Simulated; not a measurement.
## SiO2: a changed input and its effect

System: SiO2 (6 atoms in the cell).
Method of the first run: DFT PBE, scalar-relativistic, plane waves, PAW, no spin polarisation.

The structure derives from an entry of the Crystallography Open Database. Text and figures count atoms from 1; the logs count them from 0 in places.

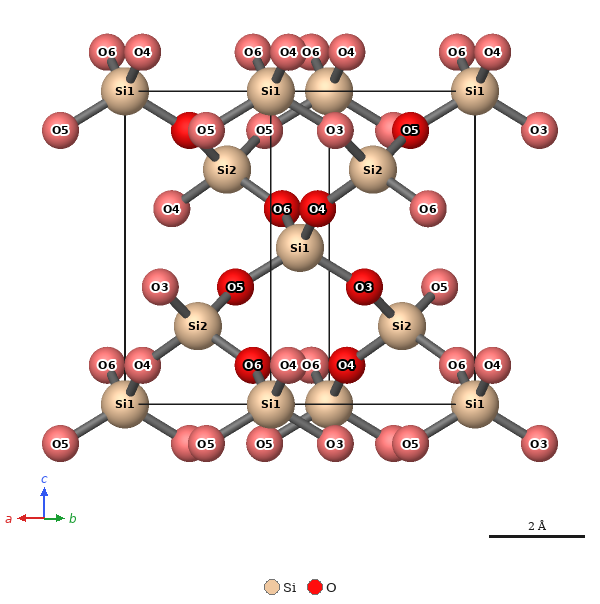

Figure 1. The structure as given in the input (ball-and-stick view of the cell 2 times as large as that of the calculation, set on its symmetry axes, seen at an oblique angle; neighbours outside the cell are drawn fainter; atoms are numbered from 1 in the order of the input). An atom can appear more than once, as a periodic image. Near neighbours in the periodic cell (some may lie outside the picture): Si has 4 O at 1.64 Å; O has 2 Si at 1.64 Å.

The input, the first run:
```yaml
crystal:
  lattice:
    - [-2.6532815181, 2.6532815181, 3.3105532712]
    - [2.6532815181, -2.6532815181, 3.3105532712]
    - [2.6532815181, 2.6532815181, -3.3105532712]
  atoms:
    - { symbol: Si, position: [0.0, 0.0, 0.0] }
    - { symbol: Si, position: [0.75, 0.25, 0.5] }
    - { symbol: O, position: [0.9670112748, 0.625, 0.8420112748] }
    - { symbol: O, position: [0.375, 0.2170112748, 0.3420112748] }
    - { symbol: O, position: [0.7829887252, 0.125, 0.1579887252] }
    - { symbol: O, position: [0.875, 0.0329887252, 0.6579887252] }
basis:
  ecutwfc: 420
kpoints:
  mp_grid: { grid: [8, 8, 8] }
hamiltonian:
  xc: pbe
scf:
  occupations: { method: gaussian, width: 0.05 }
output:
  forces: true
  stress: true
  eigenvalues: true
  write_density: true
  write_potential: true
  elf: true
  volumetric_format: npy
```

Launched with:
```bash
dft run input.yaml --threads 1 --pin off --max-ram 2560MiB --backend cpu --events-out ev --progress --plain --runs-dir out
```

Hardware: 1 thread of Arm Neoverse V2, 24 GiB of memory available, shared host.

Output, shortened to warnings, some set-up lines, iterations and results (the first run):
```
Basis set: ecut = 420 eV, 1819 PW (Γ), exchange–correlation on 72×72×72 points (8 copies of the dense FFT grid, shifted against one another)
Symmetry: 8 space group operations
k-points: 59 of 512 (time reversal used)
Initial density: superposition of atomic densities (neutral atoms: chi_scale 0, normalization atom), corrected by the library's trained network
[...]
SCF iter   1: F=—  HF=-3547.965917 eV  |F-HF|=—  |Δ(HF+E_count)|=         —  Δρ=1.05e-3  dr2=2.45e-4  ethr=1.77e-3  ⟨swp⟩=6.7  Hψ=7558  notcnv=0
SCF iter   2: F=—  HF=-3547.968219 eV  |F-HF|=—  |Δ(HF+E_count)|=   2.30e-3  Δρ=5.39e-4  dr2=6.66e-5  ethr=7.66e-7  ⟨swp⟩=3.0  Hψ=3216  notcnv=0  defer=25
SCF iter   3: F=—  HF=-3547.968665 eV  |F-HF|=—  |Δ(HF+E_count)|=   4.47e-4  Δρ=2.00e-4  dr2=1.44e-5  ethr=2.08e-7  ⟨swp⟩=2.0  Hψ=2147  notcnv=0  defer=25
SCF iter   4: F=—  HF=-3547.968715 eV  |F-HF|=—  |Δ(HF+E_count)|=   4.94e-5  Δρ=6.65e-5  dr2=2.49e-6  ethr=4.51e-8  ⟨swp⟩=2.0  Hψ=2157  notcnv=0  defer=25
SCF iter   5: F=—  HF=-3547.968715 eV  |F-HF|=—  |Δ(HF+E_count)|=   1.93e-7  Δρ=2.03e-5  dr2=1.73e-7  ethr=7.77e-9  ⟨swp⟩=2.0  Hψ=1921  notcnv=0  defer=25
SCF iter   6: F=-3547.968715 eV  HF=-3547.968715 eV  |F-HF|=1.59e-9  |Δ(HF+E_count)|=   4.02e-8  Δρ=3.31e-6  dr2=4.02e-9  ethr=3.13e-10  ⟨swp⟩=13.6  Hψ=9752  notcnv=0
SCF 1 converged in 6 iterations: F = -3547.968715 eV  dr2 = 4.02e-9
SCF converged after 6 iterations
Free energy (F): -3547.968715 eV
Harris-Foulkes:  -3547.968715 eV  (|F-HF|=1.59e-9)
Internal energy: -3547.968715 eV  (E = F + TS)
E sigma→0 (E₀):  -3547.968715 eV
Fermi energy:    3.322294 eV
--- Per-component energies (eV) ---
  E_band       = -193.102567
  E_kinetic    = 800.461171
  E_local      = -2360.789953  (includes V_loc(G=0)·N_el)
  E_nonlocal   = 239.053363
  E_hartree    = 876.509271
  E_xc         = -407.259636
  E_vxc        = -472.533175  (∫ρ·V_xc dr)
  E_paw        = -1661.688354  (= ΣΔE_a)
  E_vpaw       = -152.321957  (= ΣTr[D̂ρ^β])
  E_aug_tail   = 0.010282  (compensation charges beyond the density's cutoff)
  E_ewald      = -1034.264860
  E_smearing   = -0.000000  (= −TS)
  E_closure    = -0.000000  (closes the sum)
  Σ components = -3547.968715   (vs F -3547.968715, Δ=0.00e0)
--- Forces (eV/Å), atoms counted from 1 ---
  atom   1  Si    -0.00000000    -0.00000000     0.00000000
  atom   2  Si     0.00000000     0.00000000     0.00000000
  atom   3  O     -0.00000000    -0.21890459     0.00000000
  atom   4  O     -0.21890459     0.00000000     0.00000000
  atom   5  O     -0.00000000     0.21890459    -0.00000000
  atom   6  O      0.21890459    -0.00000000    -0.00000000
  max |Σ_I F_I| component: 8.33e-17 eV/Å
--- Stress (GPa, compression-positive) ---
       -4.554099      -0.000000       0.000000
       -0.000000      -4.554099       0.000000
        0.000000       0.000000       2.759540
  P = ⅓ Tr σ = -2.1162 GPa (-21.162 kbar)
```

The input of the second run differs as follows (lines with − go, lines with + come):
```diff
+  max_iter: 60
-  write_density: true
-  write_potential: true
-  elf: true
-  volumetric_format: npy
+magnetization:
+  spin_polarized: true
+  initial_magnetization: 15
```

How does the second run compare with the first run?

The energy is the same within 0.01 meV per atom. With spin allowed, the absolute moment of the cell comes to 0.00 μB. The SCF takes 15 iterations against 6. On the same kind of shared host the second run took about 3.7 times as long. The two runs start from different initial densities, which also moves the count.

Output, shortened to warnings, some set-up lines, iterations and results (the second run):
```
WARN: the starting moments were not kept: the SCF closed with an absolute magnetisation of 1.5e-6 μB, where they sum to 15 μB in size (6 sites). That is at most 0.1 of that sum. Measured as dr2_m measures the in/out step, that magnetisation stands 2.6e-13 eV from none, at or under the dr2_threshold of 1.0e-7 eV: it is no larger than a step whose dr2_m would equal this threshold. The system may …
Basis set: ecut = 420 eV, 1819 PW (Γ), exchange–correlation on 72×72×72 points (8 copies of the dense FFT grid, shifted against one another)
Symmetry: 8 space group operations
k-points: 59 of 512 (time reversal used)
Initial density: superposition of atomic densities (chi_scale 0.1, normalization cell, long waves kept (reshape's long-wave potential 0.01 eV rms))
[...]
SCF iter   1: F=—  HF=-3467.902384 eV  |F-HF|=—  |Δ(HF+E_count)|=         —  Δρ=8.21e-2 (↑5.97e-2 ↓8.21e-2)  dr2=6.99e0  dr2_m=2.18e0  M=15.000 μB ∫|m|=15.000 μB  β_m=1.00  …
SCF iter   2: F=—  HF=-3541.253280 eV  |F-HF|=—  |Δ(HF+E_count)|=         —  Δρ=2.15e-1 (↑1.16e-1 ↓2.15e-1)  dr2=1.69e1  dr2_m=2.13e1  M=0.000 μB ∫|m|=1.127 μB  β_m=0.30  …
SCF iter   3: F=—  HF=-3542.274745 eV  |F-HF|=—  |Δ(HF+E_count)|=    1.02e0  Δρ=1.24e-1 (↑1.10e-1 ↓1.24e-1)  dr2=1.54e0  dr2_m=1.12e1  M=0.000 μB ∫|m|=0.827 μB  β_m=0.30  …
SCF iter   4: F=—  HF=-3544.953951 eV  |F-HF|=—  |Δ(HF+E_count)|=    2.68e0  Δρ=8.87e-2 (↑8.87e-2 ↓8.00e-2)  dr2=3.01e-1  dr2_m=5.90e0  M=0.000 μB ∫|m|=0.611 μB  β_m=0.30  …
SCF iter   5: F=—  HF=-3546.488226 eV  |F-HF|=—  |Δ(HF+E_count)|=    1.53e0  Δρ=6.02e-2 (↑5.82e-2 ↓6.02e-2)  dr2=6.02e-3  dr2_m=2.99e0  M=0.000 μB ∫|m|=0.472 μB  β_m=0.30  …
[... 6 lines ...]
SCF iter  12: F=—  HF=-3547.968713 eV  |F-HF|=—  |Δ(HF+E_count)|=   2.92e-4  Δρ=4.50e-5 (↑4.50e-5 ↓2.91e-5)  dr2=2.87e-7  dr2_m=1.13e-6  M=0.000 μB ∫|m|=0.001 μB  β_m=0.86  …
SCF iter  13: F=—  HF=-3547.968715 eV  |F-HF|=—  |Δ(HF+E_count)|=   1.97e-6  Δρ=3.86e-6 (↑3.86e-6 ↓2.03e-6)  dr2=6.70e-9  dr2_m=6.27e-9  M=0.000 μB ∫|m|=0.000 μB  β_m=0.83  …
SCF iter  14: F=—  HF=-3547.968715 eV  |F-HF|=—  |Δ(HF+E_count)|=   1.14e-8  Δρ=4.26e-7 (↑4.26e-7 ↓3.82e-7)  dr2=8.69e-11  dr2_m=1.01e-10  M=0.000 μB ∫|m|=0.000 μB  β_m=0.86  …
SCF iter  15: F=-3547.968715 eV  HF=-3547.968715 eV  |F-HF|=2.73e-12  |Δ(HF+E_count)|=  1.21e-10  Δρ=1.10e-7 (↑7.05e-8 ↓1.10e-7)  dr2=4.21e-12  dr2_m=5.47e-12  M=0.000 μB …
SCF 1 converged in 15 iterations: F = -3547.968715 eV  dr2 = 4.21e-12
WARN: the starting moments were not kept: the SCF closed with an absolute magnetisation of 1.5e-6 μB, where they sum to 15 μB in size (6 sites). That is at most 0.1 of that sum. Measured as dr2_m measures the in/out step, that magnetisation stands 2.6e-13 eV from none, at or under the dr2_threshold …
SCF converged after 15 iterations
Magnetization: 0.0000 μB (16.0000 up, 16.0000 down)
Absolute magnetization: 0.0000 μB (∫|ρ↑−ρ↓|, with the PAW one-centre terms)
Spin contamination: 0.0000 ħ² per cell (⟨S²⟩ above its minimum at these occupations)
Per-site moments (μB) at R_I (Å): [(-6.67039175165648e-8, 0.6757150728614579), (-6.670391755639881e-8, 0.6757150728614577), (5.138392360913458e-8, 0.6757150728614579), (5.1383923655776115e-8, 0.6757150728614579), (5.1383923777296775e-8, 0.6757150728614579), (5.138392373504425e-8, …
Free energy (F): -3547.968715 eV
Harris-Foulkes:  -3547.968715 eV  (|F-HF|=2.73e-12)
Internal energy: -3547.968715 eV  (E = F + TS)
E sigma→0 (E₀):  -3547.968715 eV
Fermi energy:    3.322307 eV
--- Per-component energies (eV) ---
  E_band       = -193.102395
  E_kinetic    = 800.460925
  E_local      = -2360.789039  (includes V_loc(G=0)·N_el)
  E_nonlocal   = 239.053175
  E_hartree    = 876.508642
  E_xc         = -407.259624
[...]
```

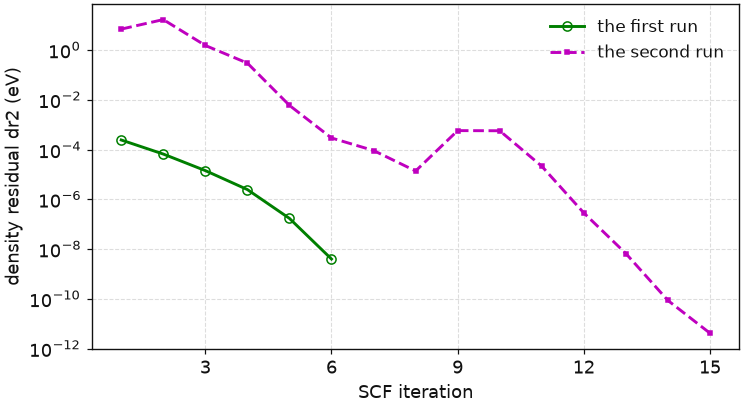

Figure 2. Convergence of the two runs: density residual dr2 against the SCF iteration. The first run takes 6 iterations in all, and the second run takes 15.

The two runs side by side:

| quantity | the first run | the second run |
| --- | --- | --- |
| outcome | converged | converged |
| free energy per atom (eV) | −591.3281 | −591.3281 |
| gap on the mesh (eV) | 5.53 | 5.53 |
| pressure (GPa) | −2.12 | −2.12 |
| largest force (eV/Å) | 0.219 | 0.219 |
| SCF iterations | 6 | 15 |
| irreducible k-points | 59 | 59 |
| plane waves at Γ | 1819 | 1819 |
| net moment of the cell (μB) | – | 0.00 |
| absolute moment of the cell (μB) | – | 0.00 |
| wall time (shared host) | 13 s | 47 s |

For the second run: A setting was made wrong on purpose: a spin that needn't suit the system (`magnetization`). It hardly changed the energy here: the run converged to that of the sound run within 1 meV per atom. Warnings: starting moments were lost or changed.
